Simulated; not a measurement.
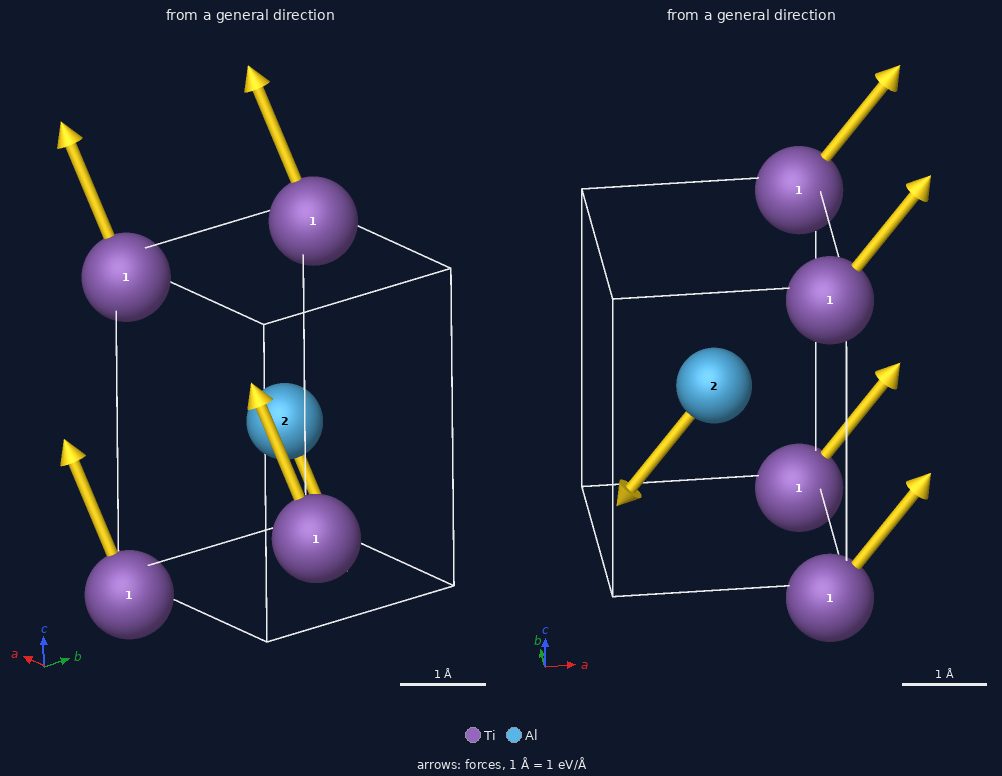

The crystal in a spheres-only representation, seen from two general directions. The wireframe shows the simulation cell. The arrows are the computed forces on the atoms.

System: TiAl. Level of theory and settings: DFT PBEsol, scalar-relativistic, plane waves, PAW, plane waves up to 420 eV, k-point mesh 16×16×12, Gaussian smearing of 0.15 eV, no spin polarisation.

Question: Are the forces small enough to call this converged?

Answer: No. The atoms still feel forces of up to about 1.5 eV/Å, far above a usual threshold of 0.01 to 0.03 eV/Å.

Question: Where does the largest force act?

Answer: Ti1 and Al2, about 1.5 eV/Å.

The model was built from a structure as deposited in the Crystallography Open Database. The cell was then strained or its atoms displaced on purpose. It was the input of a calculation with the program.

Run time: the PBEsol single point behind this (2 atoms in its input) took 22 s (wall time) on one thread of Intel Xeon at 2.7 GHz, with a peak memory of 0.72 GiB. The host was shared, so the time is rough. The program was a development build.
